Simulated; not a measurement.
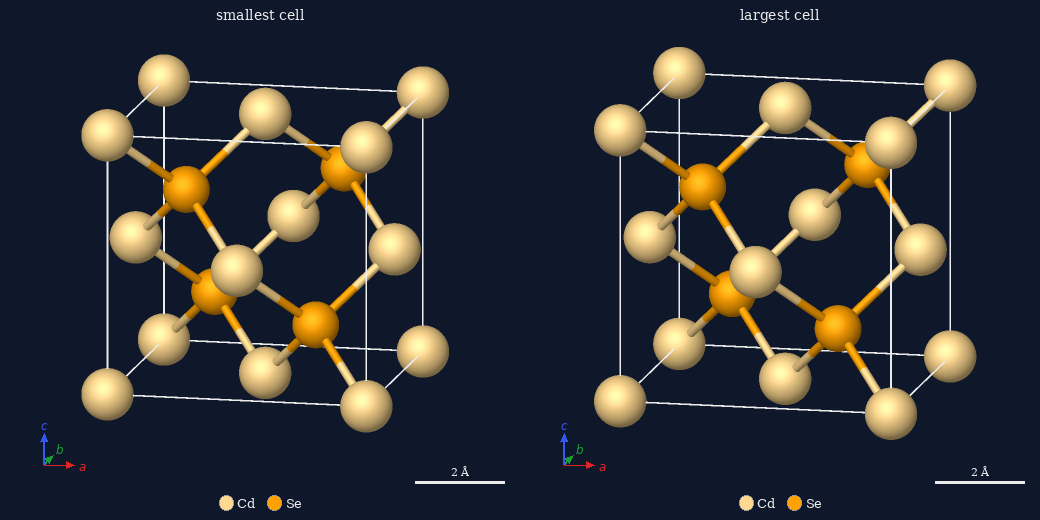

CdSe, zinc blende type, space group F-43m (No. 216), relaxed (cell and atoms, zero pressure) with five functionals; the smallest and the largest of the relaxed conventional cells are drawn to one scale (sticks follow a distance rule). The start was a structure listed in the Materials Project.

Alike in all runs: unnamed code; potentials all-electron LAPW, scalar-relativistic; basis error allowed 0.001 eV/atom; k mesh 8 × 8 × 8 on the run's cell of 2 atoms; occupations fermi-dirac, width 0.05 eV; no spin polarisation; no spin-orbit coupling.

| level | volume (Å³/atom) | a (Å) | gap (eV) |
| --- | --- | --- | --- |
| revPBE | 30.67 | 6.261 | 0.56 |
| LDA | ? | ? | ? |
| PBEsol | 28.14 | 6.083 | 0.48 |
| PBE | 29.75 | 6.197 | 0.49 |
| RPBE | 31.03 | 6.285 | 0.58 |

> What does LDA give?

Volume 27.12 Å³/atom; a 6.009 Å; gap 0.40 eV. That is the smallest volume of all.

> Order the levels by the relaxed volume, smallest first.

LDA (27.12 Å³/atom), PBEsol (28.14 Å³/atom), PBE (29.75 Å³/atom), revPBE (30.67 Å³/atom), RPBE (31.03 Å³/atom). Rows within a few tenths of a per cent can't be told apart.

Gaps are the least found among the computed k-points, which can miss the band edges.

Wall time of the runs with 2 atoms in the input: PBEsol cell relaxation, 38 s; PBE cell relaxation, 38 s; LDA cell relaxation, 44 s; revPBE cell relaxation, 46 s; RPBE cell relaxation, 51 s. They ran on one thread of Arm Neoverse V2. The times give a sense of scale, and aren't a controlled comparison. The hosts were shared, so the times are rough. The program was a development build.
